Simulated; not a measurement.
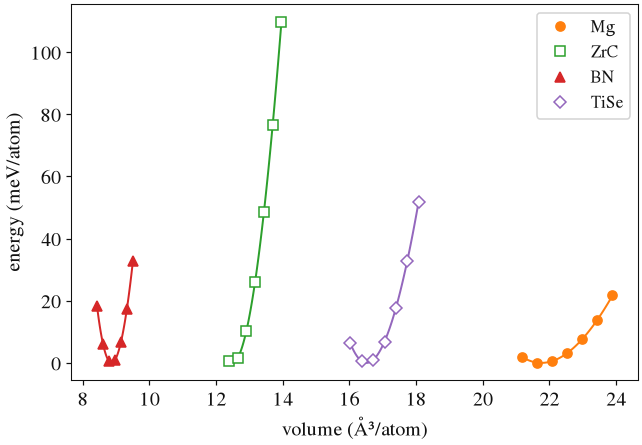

Method: all-electron LAPW DFT, no spin polarisation; energies at scaled volumes of the given cell, shape and fractions fixed, counted from the fit's minimum, third-order Birch-Murnaghan fit. Level: LDA.

- occupations: Fermi–Dirac
- smearing width: 0.05 eV
- potentials: all electron LAPW, scalar relativistic

Energy against volume, with one curve for each compound, for BN, Mg, TiSe and ZrC (all in space group P6_3/mmc (No. 194)).

Settings that differ: Mg: k mesh 10×10×3; ZrC: k mesh 9×9×5; BN: k mesh 12×12×4; TiSe: k mesh 9×9×5.

The fitted equilibrium volumes, smallest first, are BN 8.865, ZrC 12.489, TiSe 16.519, Mg 21.765 Å³/atom. The fitted bulk moduli, smallest first, are Mg 38.8, TiSe 132.9, ZrC 244.7, BN 252.2 GPa.

Keep in mind: the atomic fractions, and in a volume scan the shape, are frozen while scaling, which makes layered, chain and framework solids too stiff.

Timing: 4 timed runs behind this (LDA equation of state; inputs of 4 atoms) needed 16 to 85 s of wall time each, on 2 threads of Arm Neoverse V1 or Arm Neoverse V2. The hosts were shared, so the times are rough. The program was a development build.
